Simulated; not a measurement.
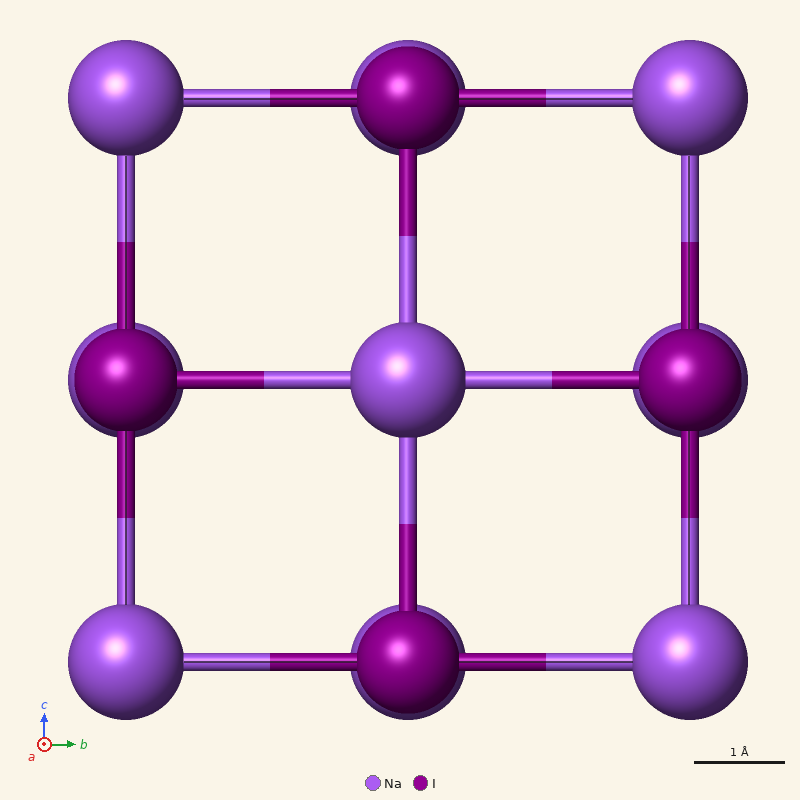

The image is a ball-and-stick drawing of a crystal, viewed along the a axis. Atoms at the boundary of the conventional unit cell (the box) are drawn once for each face, edge or corner they touch.

Edges and angles: a = 6.33 Å, b = 6.33 Å, c = 6.33 Å, α = 90.00°, β = 90.00°, γ = 90.00°.

The composition is NaI.

What are the crystal system and the lattice centring?

Answer. Face-centred cubic.

What is the coordination of I?

Answer. Each I has six Na in an octahedral arrangement at about 3.2 Å.

Is the bonded network molecular, chain-like, layered or three-dimensional?

Answer. The bonds build a three-dimensional framework.

Starting structure: a structure based on an entry of the Crystallography Open Database. The cell was then strained or its atoms displaced on purpose. It was the input of a calculation with the program.

Cost: a run of the PBE single point behind this (2 atoms in its input) needed 2.2 s (wall time) on one thread of Arm Neoverse V1. The host was shared with other jobs. The program was a development build.
